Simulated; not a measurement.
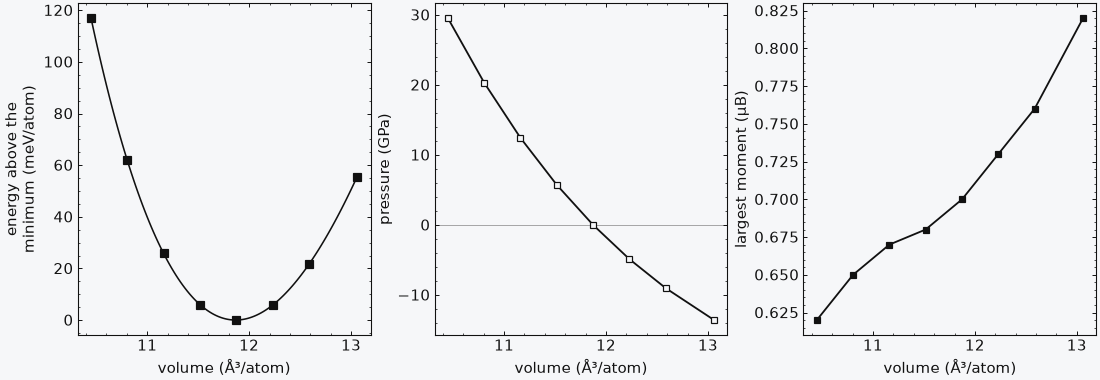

The picture above shows the energy above the minimum, pressure and largest moment against volume for AlFe, space group Pm-3m (No. 221).

Cell as given: a = 2.874 Å, b = 2.874 Å, c = 2.874 Å, α = 90.00°, β = 90.00°, γ = 90.00°; 2 atoms.

Calculation: third-order Birch-Murnaghan fit to density functional energies at scaled volumes of the given relaxed cell, shape and atoms relaxed at each volume (as far as symmetry leaves them free); energies count from the fitted minimum; plane waves with PAW datasets, Γ-centred k mesh. Level: PBE, collinear spin. The state reached is ferromagnetic.

- wave cutoff: 420 eV
- k mesh: 14×14×14
- occupations: Gaussian
- smearing width: 0.1 eV

Question: Give the fitted equation-of-state parameters.

Answer: A third-order Birch–Murnaghan fit gives V0 = 11.87 Å³/atom, B0 = 176 GPa and B′ = 4.3.

Question: Read off the course of the pressure.

Answer: It falls from 29.53 GPa at volume 10.449 Å³/atom to −13.59 GPa at 13.061 Å³/atom, and changes sign near 11.87 Å³/atom.

The computed values:

```
volume (Å³/atom)  energy above the minimum (meV/atom)  pressure (GPa)  largest moment (μB)
          10.449                                116.9           29.53                 0.62
          10.805                                 61.9           20.31                 0.65
          11.161                                 25.8           12.43                 0.67
          11.517                                  6.0            5.72                 0.68
          11.874                                  0.0           -0.01                 0.70
          12.230                                  5.8           -4.89                 0.73
          12.586                                 21.6           -9.03                 0.76
          13.061                                 55.6          -13.59                 0.82
```

Wall time of the runs with 2 atoms in the input, where recorded: PBE single point (7 runs), 6.1 to 8.1 s each; PBE cell relaxation, 33 s. They ran on one thread of various AMD EPYC and Arm Neoverse processors. Launch command: `dft run input.yaml --threads 1 --pin off --max-ram 2560MiB --backend cpu --events-out ev --progress --plain --runs-dir out`. Each time covers all that its run computed. The hosts were shared with other jobs. The program was a development build.
